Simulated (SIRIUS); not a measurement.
## A series of single points on TiAu

System: TiAu (Pm-3m, 2 atoms in the cell).
Method: Kohn-Sham DFT of a periodic cell, PBE, dojo-sr-pbe-0.4.1-standard, no spin polarisation (SIRIUS 7.10.0).

The 7 runs differ only in the geometry, by an even scaling of the cell at fixed fractional positions. The structure derives from an entry of the Crystallography Open Database.

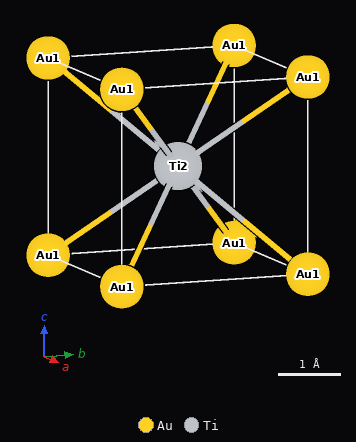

Figure 1. The structure of run 4 (ball-and-stick view of the cell of the calculation, seen slightly off an axis; atoms are numbered from 1 in the order of the input).

**Input of run 4**
```
{
  "control": {
    "processing_unit": "cpu",
    "verbosity": 2,
    "num_bands_to_print": 24,
    "print_forces": true,
    "print_stress": true
  },
  "parameters": {
    "electronic_structure_method": "pseudopotential",
    "xc_functionals": ["XC_GGA_X_PBE", "XC_GGA_C_PBE"],
    "gk_cutoff": 9.2,
    "pw_cutoff": 18.4,
    "ngridk": [8, 8, 8],
    "shiftk": [0, 0, 0],
    "smearing": "fermi_dirac",
    "smearing_width": 0.0018374661,
    "num_bands": 24,
    "num_mag_dims": 0,
    "num_dft_iter": 100,
    "energy_tol": 1e-08,
    "density_tol": 1e-06
  },
  "iterative_solver": {
    "type": "davidson",
    "min_tolerance": 1e-10
  },
  "mixer": {
    "type": "anderson",
    "beta": 0.7,
    "max_history": 8
  },
  "settings": {
    "tol_ne": 1e-10
  },
  "unit_cell": {
    "lattice_vectors": [
      [6.149168809532, 0.0, 0.0],
      [0.0, 6.149168809532, 0.0],
      [0.0, 0.0, 6.149168809532]
    ],
    "atom_coordinate_units": "lattice",
    "atom_types": ["Au", "Ti"],
    "atom_files": {
      "Au": "Au.json",
      "Ti": "Ti.json"
    },
    "atoms": {
      "Au": [
        [0.0, 0.0, 0.0]
      ],
      "Ti": [
        [0.5, 0.5, 0.5]
      ]
    }
  }
}
```

Command:
```bash
upf_to_json Au.upf
upf_to_json Ti.upf
OMP_NUM_THREADS=1 sirius.scf --input=sirius.json --output=out.json --task=0
```

Run 3 has the same physical settings and fractional positions; its lattice vectors (Å) are:
```
   3.232160    0.000000    0.000000
   0.000000    3.232160    0.000000
   0.000000    0.000000    3.232160
```

**Results, with one run withheld**

| run | volume per atom (Å³) | free energy per atom, from the lowest run given (meV) | pressure (GPa) |
| --- | --- | --- | --- |
| 1 | 16.194 | 39.20 | 11.60 |
| 2 | 16.538 | 18.50 | 7.70 |
| 3 | 16.883 | ? | ? |
| 4 | 17.228 | 0.00 | 1.12 |
| 5 | 17.572 | 0.59 | −1.65 |
| 6 | 17.917 | 6.81 | −4.12 |
| 7 | 18.261 | 18.04 | −6.31 |

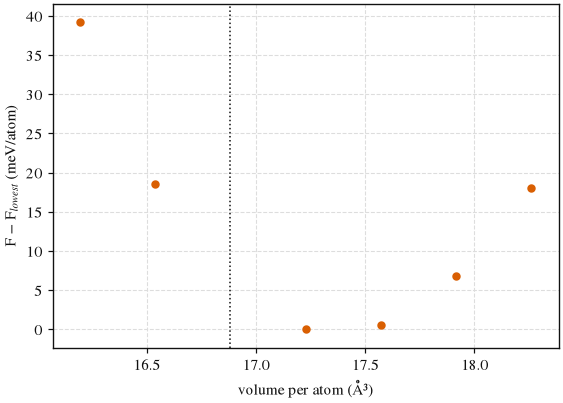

Figure 2. Free energy per atom of the runs given; the dotted line marks run 3.

Fit the runs given and predict run 3.

A cubic polynomial in V^(−2/3) (the Birch–Murnaghan form), fitted to the 6 runs given, misses them by at most 0.01 meV per atom. With x = V^(−2/3) − 0.14973 Å⁻², it reads F = −0.20624 + 927.82 x + 7.7689e+05 x² + 2.0066e+06 x³ (meV per atom). At run 3 it gives 5.70 meV per atom, and the run itself gives 5.71. The slope of the fit gives a pressure −dF/dV of 4.24 GPa there, and the run prints 4.22 GPa. The fit has its minimum at 17.364 Å³ per atom, where V d²F/dV² gives 141 GPa: the bulk modulus at this level, since symmetry fixes the shape and the positions.

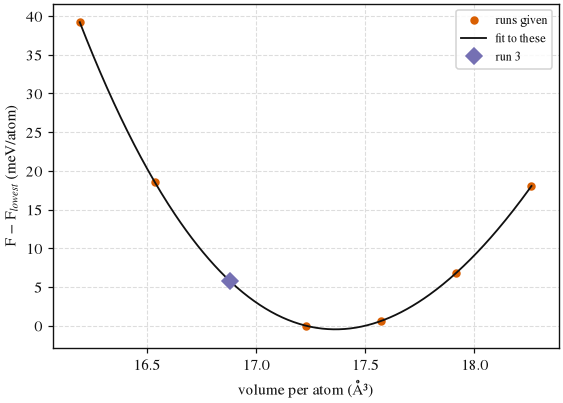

Figure 3. The fit and the withheld run.

**Some lines of the output (run 3)**
```
[...]
[find] Free energy (E-TS)             :    -207.57823671 (Ha),    -415.15647342 (Ry)
[find] Efermi                         :       0.65690481
[find] Total energy                   :    -207.57703538 (Ha),    -415.15407075 (Ry)
[find] Free energy (E-TS)             :    -207.57823678 (Ha),    -415.15647357 (Ry)
[find] Efermi                         :       0.65693005
[find] Total energy                   :    -207.57703537 (Ha),    -415.15407075 (Ry)
[find] Free energy (E-TS)             :    -207.57823679 (Ha),    -415.15647357 (Ry)
[find] Efermi                         :       0.65692947
[find] Efermi                         :       0.65692783
[find] Efermi                         :       0.65692788
[find] Efermi                         :       0.65692793
[find] Efermi                         :       0.65692797
[find] Efermi                         :       0.65692798
[find] Efermi                         :       0.65692799
```

Notes: Spin–orbit coupling is left out, which matters for Au.

Time and hardware: 7 timed runs behind this (PBE single point; inputs of 2 atoms) took 57 to 62 s of wall time each (median 58 s), on one thread of Arm Neoverse V2. The hosts were shared, so the times are rough.
